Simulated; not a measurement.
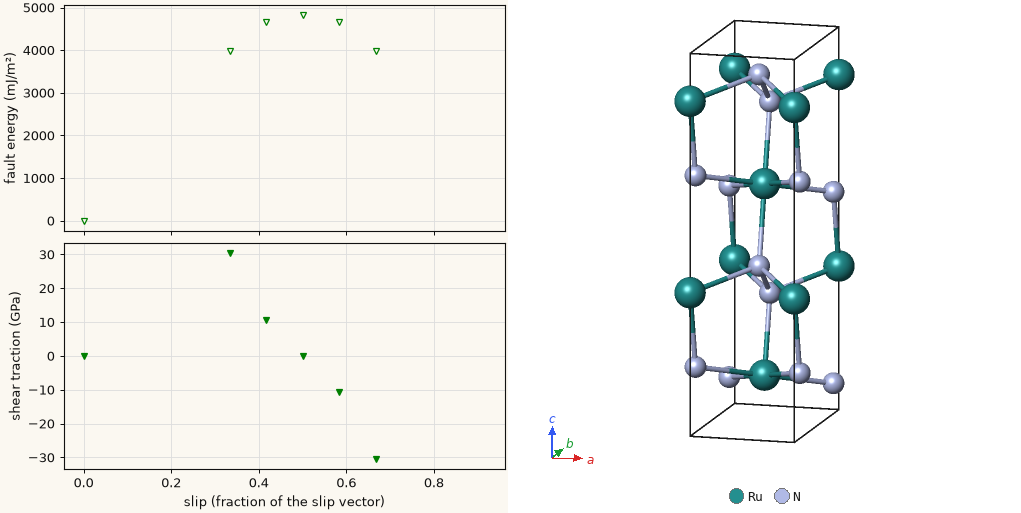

The plot gives the computed fault energy and shear traction against slip for RuN₂, space group Pnnm (No. 58). The cell is drawn beside the plot.

Structure:
```
CELL_PARAMETERS angstrom
0.00000 0.00000 -2.71729
-4.09456 0.00000 0.00000
0.00000 9.81627 0.00000
ATOMIC_POSITIONS crystal
Ru 0.00000 0.00000 0.37500
Ru 0.00000 0.00000 0.87500
Ru 0.50000 0.50000 0.12500
Ru 0.50000 0.50000 0.62500
N 0.50000 0.62173 0.32926
N 0.50000 0.62173 0.82926
N 0.00000 0.87827 0.07926
N 0.00000 0.87827 0.57926
N 0.50000 0.37827 0.92074
N 0.50000 0.37827 0.42074
N 0.00000 0.12173 0.17074
N 0.00000 0.12173 0.67074
```

Method: rigid slide of a crystal across a plane by tilting cell vector c, one fault a cell, unrelaxed, by plane-wave density functional theory with PAW datasets, free energies less that of the undisturbed cell; scalar-relativistic. Level: PBE, no spin polarisation.

```csv
setting,value
wave cutoff,420 eV
k mesh,17×11×5
occupations,Gaussian
smearing width,0.15 eV
k shift,"(0, 0, 0) (mesh steps)"
start,relaxed
height of the cut,0 (fraction of cell vector c)
slip vector,"(0, 1) (multiples of cell vectors a and b)"
```

The points at slip 0.5833, 0.6667, 0.75, 0.8333 and 0.9167 follow from computed ones by symmetry.

The points at slip 0.0833, 0.1667, 0.2500, 0.7500, 0.8333 and 0.9167 are left out of the plot. What values does the calculation give there?

```csv
slip (fraction of the slip vector),fault energy (mJ/m²),shear traction (GPa)
0.0833,391.8,21.02
0.1667,1365.1,35.07
0.2500,2697.2,41.21
0.7500,2697.2,-41.21
0.8333,1365.1,-35.07
0.9167,391.8,-21.02
```

Run times: 7 of the runs behind this (PBE single point; inputs of 12 atoms) took 41 to 86 s of wall time each (median 80 s), on 2 threads of Arm Neoverse V1. Launch command: `dft run input.yaml --threads 2 --pin off --max-ram 5120MiB --backend cpu --events-out ev --progress --plain --runs-dir out`. The hosts were shared, so the times are rough. The program was a development build.
